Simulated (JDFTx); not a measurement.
**Geometry relaxation of Nb (part 2 of 2)**

Continued. System: Nb (Im-3m, 1 atom in the cell). Method: Kohn-Sham DFT of a periodic cell, PBE, SPMS-PBE-1.0, no spin polarisation (JDFTx 1.7.0 (patched build)); cutoff 1088.45 eV, 11×11×11 k-mesh, fermi-dirac of 0.05 eV. The structure derives from an entry of the Crystallography Open Database.

Geometry of the input (Å; fractional positions):
```
-1.6640  1.6640  1.6640
1.6640  -1.6640  1.6640
1.6640  1.6640  -1.6640
Nb 0.0000  0.0000  0.0000
```

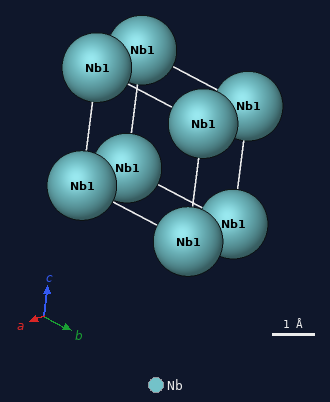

**Figure 1.** The geometry at step 2 of the log (spheres-only view of the cell of the calculation, seen slightly off an axis; atoms are numbered from 1 in the order of the input).

The program's output, continued:
```
-------- Electronic minimization -----------
Will mix electronic density at each iteration.
	FillingsUpdate:  mu: +0.640618394  nElectrons: 13.000000
	FillingsUpdate:  mu: +0.641981255  nElectrons: 13.000000
SCF: Cycle:  0   F: -57.635774126557735   dF: -2.982e-06   |Residual|: 1.756e-04   |deigs|: 7.922e-06
	FillingsUpdate:  mu: +0.641979381  nElectrons: 13.000000
SCF: Cycle:  1   F: -57.635774146194429   dF: -1.964e-08   |Residual|: 1.001e-04   |deigs|: 1.020e-05
	FillingsUpdate:  mu: +0.641978940  nElectrons: 13.000000
SCF: Cycle:  2   F: -57.635774151006430   dF: -4.812e-09   |Residual|: 2.411e-05   |deigs|: 1.308e-05
	FillingsUpdate:  mu: +0.641980837  nElectrons: 13.000000
SCF: Cycle:  3   F: -57.635774151707373   dF: -7.009e-10   |Residual|: 7.505e-06   |deigs|: 8.047e-06
	FillingsUpdate:  mu: +0.641981078  nElectrons: 13.000000
SCF: Cycle:  4   F: -57.635774151769340   dF: -6.197e-11   |Residual|: 2.553e-06   |deigs|: 3.373e-06
SCF: Converged (|Delta E|<1.000000e-09 for 2 iters).

Setting wave functions to eigenvectors of Hamiltonian
# Lattice vectors:
R =
[     -3.14152      3.14152      3.14152  ]
[      3.14152     -3.14152      3.14152  ]
[      3.14152      3.14152     -3.14152  ]
unit cell volume = 124.017

# Strain tensor in Cartesian coordinates:
[ -0.000918384            0            0  ]
[            0 -0.000918384            0  ]
[            0            0 -0.000918384  ]

# Stress tensor in Cartesian coordinates [Eh/a0^3]:
[  4.57699e-05            0            0  ]
[            0  4.57699e-05            0  ]
[            0            0  4.57699e-05  ]

# Ionic positions in cartesian coordinates:
ion Nb   0.000000000000000   0.000000000000000   0.000000000000000 1

# Forces in Cartesian coordinates:
force Nb  -0.000000000000000  -0.000000000000000   0.000000000000000 1

# Energy components:
   Eewald =      -48.9436689610380640
       EH =        7.7023016123951731
     Eloc =      -32.0401855465923759
      Enl =        6.1598848533411079
      Exc =      -13.2226937549233128
 Exc_core =        4.9309354436211237
       KE =       17.7781942654794669
-------------------------------------
     Etot =      -57.6352320877168722
       TS =        0.0005420640524691
-------------------------------------
        F =      -57.6357741517693398

LatticeMinimize: Iter:   1  F: -57.635774151769340  |grad|_K:  1.970e-03  alpha:  3.000e+00  linmin: -1.000e+00

#--- Lowdin population analysis ---
# oxidation-state Nb +0.041

-------- Electronic minimization -----------
Will mix electronic density at each iteration.
	FillingsUpdate:  mu: +0.641981078  nElectrons: 13.000000
	FillingsUpdate:  mu: +0.647731460  nElectrons: 13.000000
SCF: Cycle:  0   F: -57.635796670323387   dF: -5.360e-05   |Residual|: 8.022e-04   |deigs|: 9.790e-05
	FillingsUpdate:  mu: +0.647721474  nElectrons: 13.000000
SCF: Cycle:  1   F: -57.635796762120400   dF: -9.180e-08   |Residual|: 3.994e-04   |deigs|: 4.545e-05
	FillingsUpdate:  mu: +0.647723374  nElectrons: 13.000000
SCF: Cycle:  2   F: -57.635796783803279   dF: -2.168e-08   |Residual|: 5.043e-05   |deigs|: 2.540e-05
	FillingsUpdate:  mu: +0.647733313  nElectrons: 13.000000
SCF: Cycle:  3   F: -57.635796787649490   dF: -3.846e-09   |Residual|: 2.399e-05   |deigs|: 2.095e-05
	FillingsUpdate:  mu: +0.647731491  nElectrons: 13.000000
SCF: Cycle:  4   F: -57.635796787937402   dF: -2.879e-10   |Residual|: 9.418e-06   |deigs|: 5.513e-06
	FillingsUpdate:  mu: +0.647732322  nElectrons: 13.000000
SCF: Cycle:  5   F: -57.635796788009152   dF: -7.175e-11   |Residual|: 1.149e-06   |deigs|: 2.769e-06
SCF: Converged (|Delta E|<1.000000e-09 for 2 iters).

Setting wave functions to eigenvectors of Hamiltonian
# Lattice vectors:
R =
[     -3.13346      3.13346      3.13346  ]
[      3.13346     -3.13346      3.13346  ]
[      3.13346      3.13346     -3.13346  ]
unit cell volume = 123.064

# Strain tensor in Cartesian coordinates:
[  -0.00348379            0            0  ]
[            0  -0.00348379            0  ]
[            0            0  -0.00348379  ]

# Stress tensor in Cartesian coordinates [Eh/a0^3]:
[  1.43987e-06            0            0  ]
[            0  1.43987e-06            0  ]
[            0            0  1.43987e-06  ]

# Ionic positions in cartesian coordinates:
ion Nb   0.000000000000000   0.000000000000000   0.000000000000000 1

# Forces in Cartesian coordinates:
force Nb   0.000000000000000   0.000000000000000  -0.000000000000000 1

# Energy components:
   Eewald =      -49.0696680635241123
       EH =        7.6550154352366571
     Eloc =      -31.8752010488461615
      Enl =        6.1603159546707094
      Exc =      -13.2270928473899438
 Exc_core =        4.9309353997584253
       KE =       17.7904460976171706
-------------------------------------
     Etot =      -57.6352490724772579
       TS =        0.0005477155318941
-------------------------------------
        F =      -57.6357967880091522

LatticeMinimize: Iter:   2  F: -57.635796788009152  |grad|_K:  6.149e-05  alpha:  1.000e+00  linmin: -1.000e+00

#--- Lowdin population analysis ---
# oxidation-state Nb +0.041

-------- Electronic minimization -----------
Will mix electronic density at each iteration.
	FillingsUpdate:  mu: +0.647732322  nElectrons: 13.000000
	FillingsUpdate:  mu: +0.647904478  nElectrons: 13.000000
SCF: Cycle:  0   F: -57.635796789022329   dF: -2.717e-08   |Residual|: 1.775e-05   |deigs|: 1.841e-06
	FillingsUpdate:  mu: +0.647905652  nElectrons: 13.000000
SCF: Cycle:  1   F: -57.635796809506346   dF: -2.048e-08   |Residual|: 1.795e-05   |deigs|: 5.343e-06
	FillingsUpdate:  mu: +0.647905185  nElectrons: 13.000000
SCF: Cycle:  2   F: -57.635796809657734   dF: -1.514e-10   |Residual|: 1.384e-05   |deigs|: 3.513e-06
	FillingsUpdate:  mu: +0.647903710  nElectrons: 13.000000
SCF: Cycle:  3   F: -57.635796809703379   dF: -4.565e-11   |Residual|: 8.250e-06   |deigs|: 1.010e-05
SCF: Converged (|Delta E|<1.000000e-09 for 2 iters).

Setting wave functions to eigenvectors of Hamiltonian
# Lattice vectors:
R =
[     -3.13322      3.13322      3.13322  ]
[      3.13322     -3.13322      3.13322  ]
[      3.13322      3.13322     -3.13322  ]
unit cell volume = 123.036

# Strain tensor in Cartesian coordinates:
[  -0.00356016            0            0  ]
[            0  -0.00356016            0  ]
[            0            0  -0.00356016  ]

# Stress tensor in Cartesian coordinates [Eh/a0^3]:
[  2.77611e-07            0            0  ]
[            0  2.77611e-07            0  ]
[            0            0  2.77611e-07  ]

# Ionic positions in cartesian coordinates:
ion Nb   0.000000000000000   0.000000000000000   0.000000000000000 1

# Forces in Cartesian coordinates:
force Nb   0.000000000000000   0.000000000000000   0.000000000000000 1

# Energy components:
   Eewald =      -49.0734290411050154
       EH =        7.6536330284167429
     Eloc =      -31.8703380574673218
      Enl =        6.1603372588970711
      Exc =      -13.2272308854220597
 Exc_core =        4.9309353966557339
       KE =       17.7908433865523747
-------------------------------------
     Etot =      -57.6352489134724877
       TS =        0.0005478962308913
-------------------------------------
        F =      -57.6357968097033790

LatticeMinimize: Iter:   3  F: -57.635796809703379  |grad|_K:  1.185e-05  alpha:  1.000e+00  linmin: -1.000e+00

#--- Lowdin population analysis ---
# oxidation-state Nb +0.041

-------- Electronic minimization -----------
Will mix electronic density at each iteration.
	FillingsUpdate:  mu: +0.647903710  nElectrons: 13.000000
	FillingsUpdate:  mu: +0.647941793  nElectrons: 13.000000
SCF: Cycle:  0   F: -57.635796807768962   dF: -5.191e-10   |Residual|: 2.810e-06   |deigs|: 6.794e-06
	FillingsUpdate:  mu: +0.647941781  nElectrons: 13.000000
SCF: Cycle:  1   F: -57.635796809417180   dF: -1.648e-09   |Residual|: 7.365e-06   |deigs|: 1.171e-05
	FillingsUpdate:  mu: +0.647941910  nElectrons: 13.000000
SCF: Cycle:  2   F: -57.635796809408582   dF: +8.598e-12   |Residual|: 8.519e-06   |deigs|: 8.623e-06
	FillingsUpdate:  mu: +0.647941060  nElectrons: 13.000000
SCF: Cycle:  3   F: -57.635796809453559   dF: -4.498e-11   |Residual|: 2.537e-06   |deigs|: 1.268e-05
	FillingsUpdate:  mu: +0.647940675  nElectrons: 13.000000
SCF: Cycle:  4   F: -57.635796809452330   dF: +1.229e-12   |Residual|: 1.526e-06   |deigs|: 8.083e-06
	FillingsUpdate:  mu: +0.647940927  nElectrons: 13.000000
SCF: Cycle:  5   F: -57.635796809455485   dF: -3.155e-12   |Residual|: 1.588e-07   |deigs|: 4.593e-06
	FillingsUpdate:  mu: +0.647940936  nElectrons: 13.000000
SCF: Cycle:  6   F: -57.635796809456103   dF: -6.182e-13   |Residual|: 9.105e-08   |deigs|: 3.433e-06
SCF: Converged (|Delta E|<1.000000e-09 for 2 iters).

Setting wave functions to eigenvectors of Hamiltonian
LatticeMinimize: 	Wolfe criterion not satisfied: alpha: 1  (E-E0)/|gdotd0|: 0.149106  gdotd/gdotd0: -0.701969 (taking cubic step)

-------- Electronic minimization -----------
Will mix electronic density at each iteration.
	FillingsUpdate:  mu: +0.647940936  nElectrons: 13.000000
	FillingsUpdate:  mu: +0.647917260  nElectrons: 13.000000
SCF: Cycle:  0   F: -57.635796809013087   dF: -7.865e-11   |Residual|: 2.340e-06   |deigs|: 2.824e-06
	FillingsUpdate:  mu: +0.647917074  nElectrons: 13.000000
SCF: Cycle:  1   F: -57.635796809834659   dF: -8.216e-10   |Residual|: 2.671e-06   |deigs|: 6.718e-06
SCF: Converged (|Delta E|<1.000000e-09 for 2 iters).

Setting wave functions to eigenvectors of Hamiltonian
# Lattice vectors:
R =
[      -3.1332       3.1332       3.1332  ]
[       3.1332      -3.1332       3.1332  ]
[       3.1332       3.1332      -3.1332  ]
unit cell volume = 123.033

# Strain tensor in Cartesian coordinates:
[  -0.00356578            0            0  ]
[            0  -0.00356578            0  ]
[            0            0  -0.00356578  ]

# Stress tensor in Cartesian coordinates [Eh/a0^3]:
[   3.4809e-08            0            0  ]
[            0   3.4809e-08            0  ]
[            0            0   3.4809e-08  ]

# Ionic positions in cartesian coordinates:
ion Nb   0.000000000000000   0.000000000000000   0.000000000000000 1

# Forces in Cartesian coordinates:
force Nb  -0.000000000000000   0.000000000000000   0.000000000000000 1

# Energy components:
   Eewald =      -49.0737060999018411
       EH =        7.6535101150891425
     Eloc =      -31.8699322045152122
      Enl =        6.1603316935093488
      Exc =      -13.2272357512412793
 Exc_core =        4.9309353964312796
       KE =       17.7908479438551907
-------------------------------------
     Etot =      -57.6352489067733771
       TS =        0.0005479030612800
-------------------------------------
        F =      -57.6357968098346589

LatticeMinimize: Iter:   4  F: -57.635796809834659  |grad|_K:  1.486e-06  alpha:  3.488e-01  linmin: -1.000e+00
LatticeMinimize: Converged (|Delta F|<1.000000e-06 for 2 iters).

#--- Lowdin population analysis ---
# oxidation-state Nb +0.041

Dumping 'run.eigStats' ...
	eMin: -1.348379 at state 0 ( [ +0.000000 +0.000000 +0.000000 ] spin 0 )
	HOMO: +0.647380 at state 24 ( [ +0.090909 +0.181818 -0.181818 ] spin 0 )
	mu  : +0.647917
	LUMO: +0.649573 at state 6 ( [ +0.000000 +0.090909 +0.090909 ] spin 0 )
	eMax: +1.285675 at state 47 ( [ +0.272727 +0.272727 -0.272727 ] spin 0 )
	HOMO-LUMO gap: +0.002193
	Optical gap  : +0.003771 at state 6 ( [ +0.000000 +0.090909 +0.090909 ] spin 0 )
Done!
```

Trajectory as extended XYZ (Å, eV, eV/Å), 5 frames, from step=0 to step=4:
```
1
Lattice="-1.6640 1.6640 1.6640 1.6640 -1.6640 1.6640 1.6640 1.6640 -1.6640" Properties=species:S:1:pos:R:3:forces:R:3 step=0 energy=-1568.34881
Nb    0.0000    0.0000    0.0000    0.0000   0.0000   0.0000
1
Lattice="-1.6624 1.6624 1.6624 1.6624 -1.6624 1.6624 1.6624 1.6624 -1.6624" Properties=species:S:1:pos:R:3:forces:R:3 step=1 energy=-1568.34931
Nb    0.0000    0.0000    0.0000    0.0000   0.0000   0.0000
1
Lattice="-1.6582 1.6582 1.6582 1.6582 -1.6582 1.6582 1.6582 1.6582 -1.6582" Properties=species:S:1:pos:R:3:forces:R:3 step=2 energy=-1568.34993
Nb    0.0000    0.0000    0.0000    0.0000   0.0000   0.0000
1
Lattice="-1.6580 1.6580 1.6580 1.6580 -1.6580 1.6580 1.6580 1.6580 -1.6580" Properties=species:S:1:pos:R:3:forces:R:3 step=3 energy=-1568.34993
Nb    0.0000    0.0000    0.0000    0.0000   0.0000   0.0000
1
Lattice="-1.6580 1.6580 1.6580 1.6580 -1.6580 1.6580 1.6580 1.6580 -1.6580" Properties=species:S:1:pos:R:3:forces:R:3 step=4 energy=-1568.34993
Nb    0.0000    0.0000    0.0000    0.0000   0.0000   0.0000
```

Command: `jdftx -c 1 -i Nb.in -o Nb.out`.
